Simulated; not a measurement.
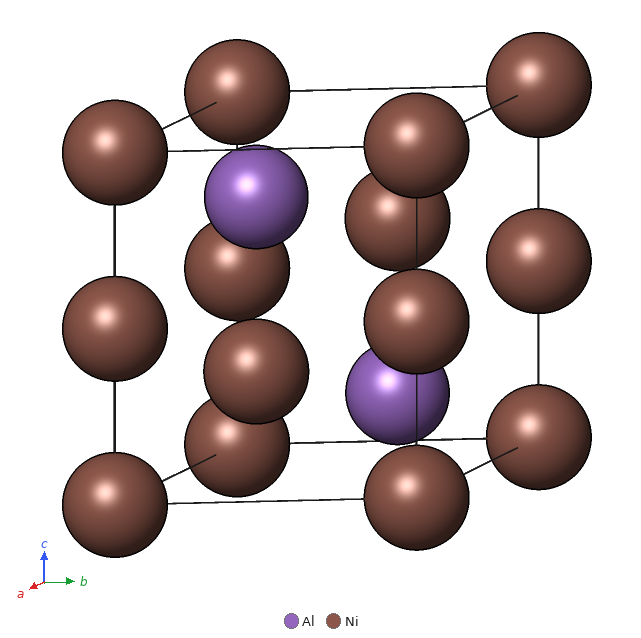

The crystal in a spheres-only representation, seen slightly off an axis. The parallelepiped is the conventional unit cell.

AlNi2, space group P-3m1 (No. 164), a = 4.13 Å, b = 4.13 Å, c = 4.91 Å, α = 90.00°, β = 90.00°, γ = 120.00°.

Method: DFT r2SCAN, scalar-relativistic, plane waves, PAW; a cutoff energy of 500 eV, k-points on a 12×12×10 grid, Gaussian smearing of 0.15 eV, no spin polarisation (a spin-restricted run, not always the ground state).

Question: Is it conducting or gapped at this level?

Answer: No gap: in this calculation bands cross the Fermi level.

Question: State the hydrostatic pressure.

Answer: The computed pressure is -11.8 GPa (stretched: it would shrink). The stress isn't hydrostatic: its largest component is 15.1 GPa in size.

The initial geometry was a structure listed in the Materials Project. The cell was then strained or its atoms displaced on purpose. A calculation with the program used it as input.

At this level of theory the run's own cell isn't at rest (stretched, at -12 GPa), so its distances can differ from those at equilibrium, the more so the softer the solid.

Timing: the r2SCAN single point behind this (6 atoms in its input) took 83 s of wall time on one thread of Intel Xeon Platinum 8259CL (Skylake/Cascade Lake), with a peak memory of 0.88 GiB. The command was `dft run input.yaml --threads 1 --pin off --max-ram 2560MiB --backend cpu --events-out ev --progress --plain --runs-dir out`. The host was shared, and the program was a development build.
